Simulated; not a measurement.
System: Ta, space group Fm-3m (No. 225).

Structure:
```yaml
crystal:
  lattice:
    - [0.00000, 2.10393, 2.10393]
    - [2.10393, 0.00000, 2.10393]
    - [2.10393, 2.10393, 0.00000]
  atoms:
    - { symbol: Ta, position: [0.00000, 0.00000, 0.00000] }
```

Calculation: homogeneous strain of a crystal along one Voigt pattern with engineering shear, fractional coordinates fixed, by plane-wave density functional theory with PAW datasets, free energies less that of the undisturbed cell, pressure positive in compression; scalar-relativistic. Level: r2SCAN, no spin polarisation.

| setting | value |
| --- | --- |
| wave cutoff | 500 eV |
| k mesh | 24×24×24 |
| occupations | Gaussian |
| smearing width | 0.15 eV |
| k shift | (0, 0, 0) (mesh steps) |
| start | relaxed |
| strain pattern | (0, 1, 0, 0, 0, 0) (xx yy zz yz xz xy with engineering shear) |

Predict the energy change, tensile stress summed over the strain pattern and pressure against strain. The strain takes the values −0.060, −0.030, 0.000, 0.015, 0.045, 0.060.

The energy rises on both sides of the starting structure, which is therefore the lowest of these points. The energy change is 19.89 meV/atom at strain −0.060 and 27.88 meV/atom at 0.060; the lowest computed point is at strain 0.000 (0.00 meV/atom). The tensile stress summed over the strain pattern rises from −4.7 GPa at strain −0.060 to 7.9 GPa at 0.060, and changes sign near 0.000. The pressure falls from 12.7 GPa at strain −0.060 to −10.8 GPa at 0.060, and changes sign near 0.000.

```json
{"strain": "-0.060", "energy change (meV/atom)": "19.89", "tensile stress summed over the strain pattern (GPa)": "-4.7", "pressure (GPa)": "12.7"}
{"strain": "-0.030", "energy change (meV/atom)": "6.08", "tensile stress summed over the strain pattern (GPa)": "-3.2", "pressure (GPa)": "6.2"}
{"strain": "0.000", "energy change (meV/atom)": "0.00", "tensile stress summed over the strain pattern (GPa)": "0.0", "pressure (GPa)": "0.0"}
{"strain": "0.015", "energy change (meV/atom)": "1.72", "tensile stress summed over the strain pattern (GPa)": "2.0", "pressure (GPa)": "-2.9"}
{"strain": "0.045", "energy change (meV/atom)": "15.75", "tensile stress summed over the strain pattern (GPa)": "6.0", "pressure (GPa)": "-8.3"}
{"strain": "0.060", "energy change (meV/atom)": "27.88", "tensile stress summed over the strain pattern (GPa)": "7.9", "pressure (GPa)": "-10.8"}
```

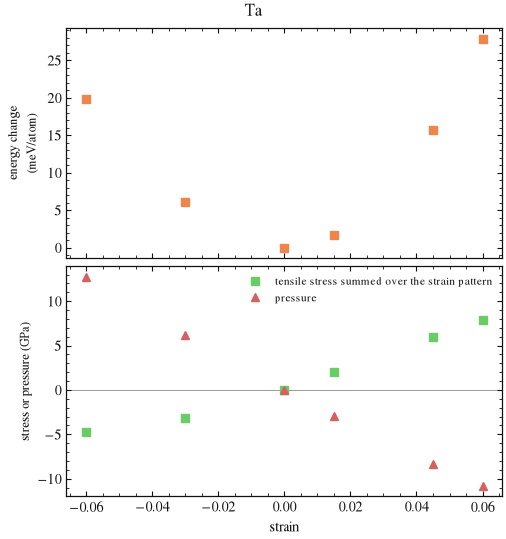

Timing: 6 of the runs behind this (r2SCAN single point) took 8.6 to 21 s of wall time each (median 9.2 s), on 1 to 2 threads of AMD EPYC (Zen 3) or AMD EPYC 9R45 (Zen 5). Launch command of the longest: `dft run input.yaml --threads 2 --pin off --max-ram 5120MiB --backend cpu --events-out ev --progress --plain --runs-dir out`. The hosts were shared with other jobs. The program was a development build.
